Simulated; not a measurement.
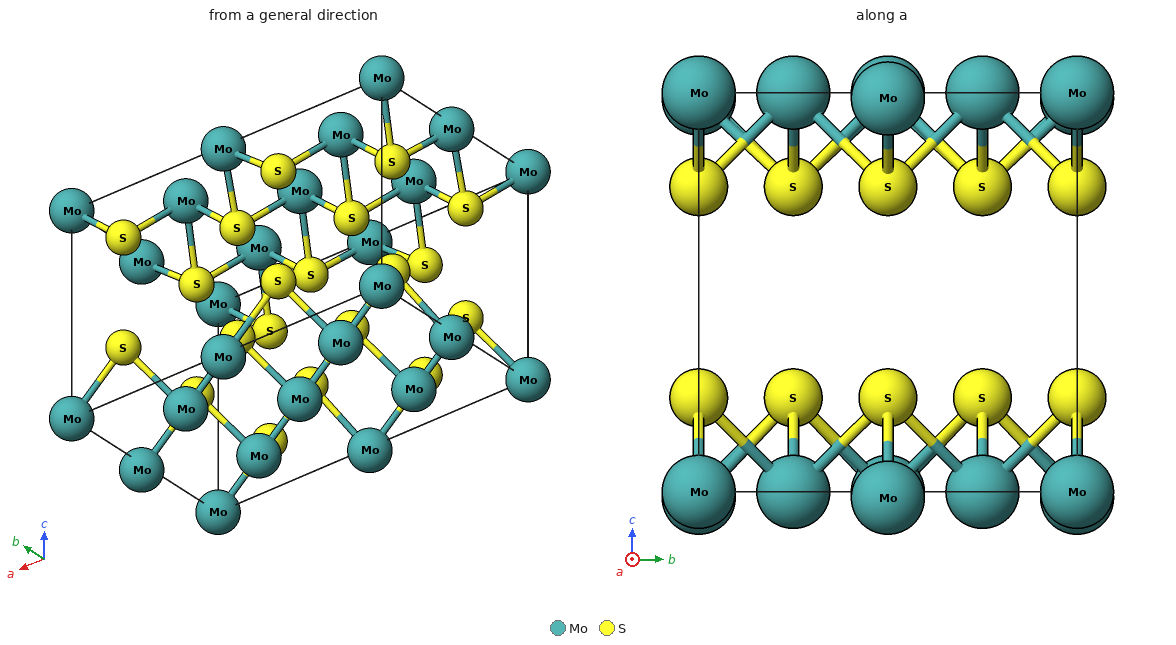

An orthographic ball-and-stick view of the structure, from a general direction and along the a axis. The conventional unit cell is outlined; an atom on or near a face, edge or corner is repeated at each equivalent position.

The lattice constants are a = 10.911 Å, b = 6.299 Å, c = 6.648 Å, α = 90.00°, β = 90.00°, γ = 90.00°.

Sticks join Mo–S up to 3.02 Å (cut-off distances).

What ratio of elements does the structure have?

MoS2. The cell holds 8 Mo, 16 S, counting shared atoms by their share.

Which Bravais lattice does it have?

Base-centred monoclinic.

What extended units do the bonds make?

The bonds build MoS2 layers parallel to (001).

The structure was taken from a structure listed in the Materials Project. The cell was then strained or its atoms displaced on purpose. The program was used for an electronic-structure calculation on it.

At this level of theory the cell isn't at rest (force components up to 2.7 eV/Å), so its distances can differ from those at equilibrium, the more so the softer the solid.

The PBE+D3(BJ) single point behind this (12 atoms in its input) took 23 s of wall time on one thread of AMD EPYC 9R45 (Zen 5), with a peak memory of 0.78 GiB. Command: `dft run input.yaml --threads 1 --pin off --max-ram 2560MiB --backend cpu --events-out ev --progress --plain --runs-dir out`. The host was shared with other jobs. The program was a development build.
